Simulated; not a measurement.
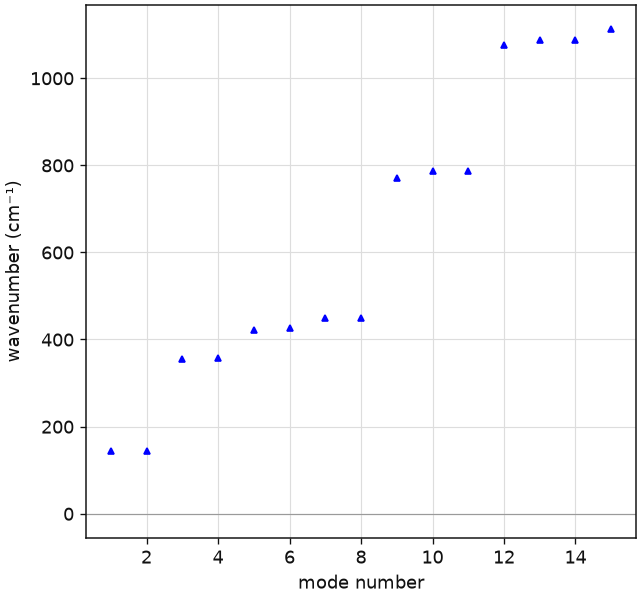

The figure shows the zone-centre optical phonon frequencies (the three acoustic modes are left out).

How it was computed, with an electronic-structure code: harmonic phonon frequencies at the zone centre with atoms at rest in the given cell, without the long-range term of polar modes, the three translations left out, imaginary frequencies are negative; plane waves with PAW datasets, Γ-centred k mesh. Level: LDA, no spin polarisation.

For which of these solids was it computed?
A. SiO₂, I-42d (No. 122), 14.4 Å³/atom
B. Al₂Ru, Fddd (No. 70), 13.1 Å³/atom
C. Al₃Cu₂, P-3m1 (No. 164), 13.8 Å³/atom

Answer. A, SiO₂: modes from 144.1 to 1112.9 cm⁻¹. The others give: Al₃Cu₂, modes from 133.6 to 375.0 cm⁻¹; Al₂Ru, modes from 140.7 to 488.1 cm⁻¹.

For Al₂Ru, limits of the calculation: a crossing between the sampled k points may be missed.

For Al₃Cu₂, limits of the calculation: metal sensitive to the k mesh.

Run times: 3 timed runs behind this (LDA phonon) took 73 s to 4 min of wall time each, on 2 threads of various AMD EPYC and Arm Neoverse processors. The hosts were shared, and the program was a development build.
